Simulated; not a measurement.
# Calculations on TaN

### One mode

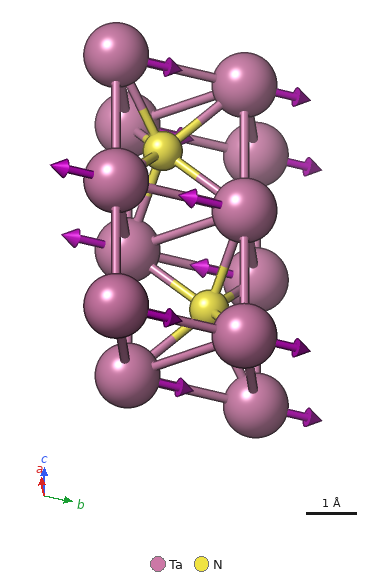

One vibrational mode of a crystal of TaN relaxed at 11 GPa at the zone centre. Displacements are drawn as purple arrows; their common scale and sign are arbitrary. A ball-and-stick model of the cell of the calculation, seen from a free direction.

Computed with DFT LDA, scalar-relativistic, plane waves, PAW. (plane-wave cutoff 420 eV; k-point mesh 18 × 18 × 8; occupations fermi dirac; smearing width 0.15 eV; target pressure 11 GPa; no spin polarisation)

The frequencies depend somewhat on the k-mesh and the smearing.

> What mode is this, and where does it lie in the spectrum?

This is the E₂u mode (doubly degenerate; one member of the set is drawn) at 158 cm⁻¹, the lowest optical level, silent by symmetry (neither infrared- nor Raman-active). The N atoms stay at rest; atoms of one kind move against one another, with no net shift of their sublattice.

### One mode

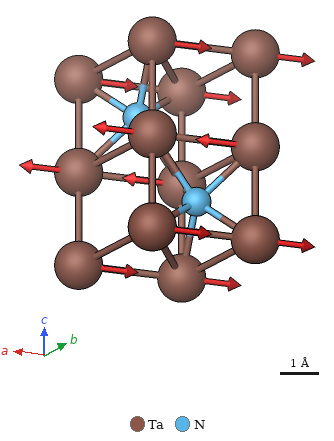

One vibrational mode of a crystal of TaN relaxed at 5 GPa at the zone centre. The red arrows are the displacements of the atoms (eigenvector over the root of the mass), of arbitrary overall length and sign. The picture is a ball-and-stick view of the cell of the calculation, seen from a free direction.

All numbers below come from DFT LDA, scalar-relativistic, plane waves, PAW.

Input
```yaml
crystal:
  lattice:
    - [2.8604882294, 0.0, 0.0]
    - [-1.4302441147, 2.4772554738, 0.0]
    - [0.0, 0.0, 5.79432078]
  atoms:
    - { symbol: Ta, position: [0.0, 0.0, 0.0] }
    - { symbol: Ta, position: [0.0, 0.0, 0.5] }
    - { symbol: "N", position: [0.3333333333, 0.6666666667, 0.25] }
    - { symbol: "N", position: [0.6666666667, 0.3333333333, 0.75] }
basis:
  ecutwfc: 420
kpoints:
  mp_grid: { grid: [18, 18, 8] }
hamiltonian:
  xc: lda
scf:
  occupations: { method: fermi_dirac, width: 0.15 }
output:
  eigenvalues: true
phonons:
  method: dfpt
  eigenvectors: true
```

Launched with:
```bash
dft run input.yaml --threads 1 --pin off --max-ram 3072MiB --backend cpu --events-out ev --progress --plain --runs-dir out
```

The frequencies depend somewhat on the k-mesh and the smearing.

**What mode is this, and where does it lie in the spectrum?**

This is the E₂u mode (doubly degenerate; one member of the set is drawn) at 154 cm⁻¹, the lowest optical level, silent by symmetry (neither infrared- nor Raman-active). The N atoms stay at rest; atoms of one kind move against one another, with no net shift of their sublattice.

### Softest mode

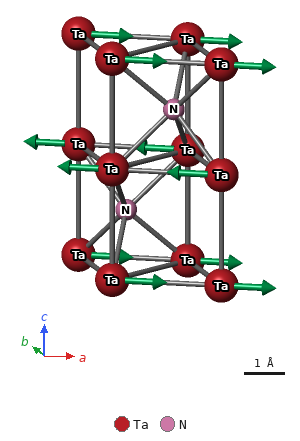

The lowest optical mode of crystalline TaN relaxed at 22 GPa, space group P6₃/mmc (No. 194), at the zone centre. The green arrows are the displacements of the atoms (eigenvector over the root of the mass), of arbitrary overall length and sign. A ball-and-stick model of the cell of the calculation, seen slightly off an axis.

Method: DFT LDA, scalar-relativistic, plane waves, PAW.

Input
```yaml
crystal:
  lattice:
    - [2.8189008218, 0.0, 0.0]
    - [-1.4094504109, 2.4412397224, 0.0]
    - [0.0, 0.0, 5.7323702827]
  atoms:
    - { symbol: Ta, position: [0.0, 0.0, 0.0] }
    - { symbol: Ta, position: [0.0, 0.0, 0.5] }
    - { symbol: "N", position: [0.3333333333, 0.6666666667, 0.25] }
    - { symbol: "N", position: [0.6666666667, 0.3333333333, 0.75] }
basis:
  ecutwfc: 420
kpoints:
  mp_grid: { grid: [18, 18, 8] }
hamiltonian:
  xc: lda
scf:
  occupations: { method: fermi_dirac, width: 0.15 }
output:
  eigenvalues: true
phonons:
  method: dfpt
  eigenvectors: true
```

Launched with:
```bash
dft run input.yaml --threads 1 --pin off --max-ram 3072MiB --backend cpu --events-out ev --progress --plain --runs-dir out
```

The frequencies depend somewhat on the k-mesh and the smearing.

Is the structure stable against all modes at this point?

Yes: this softest mode has a real frequency, and so have all others here. That speaks for this wave vector alone: the rest of the zone isn't judged here. This is the E₂u mode (doubly degenerate; one member of the set is drawn) at 165 cm⁻¹, the lowest optical level, silent by symmetry (neither infrared- nor Raman-active). The N atoms stay at rest; atoms of one kind move against one another, with no net shift of their sublattice.

Cost: 3 timed runs behind this (LDA phonon) took 8.7 to 9.7 min of wall time each, on one thread of Intel Xeon at 2.5 GHz (Skylake/Cascade Lake). The hosts were shared, and the program was a development build.
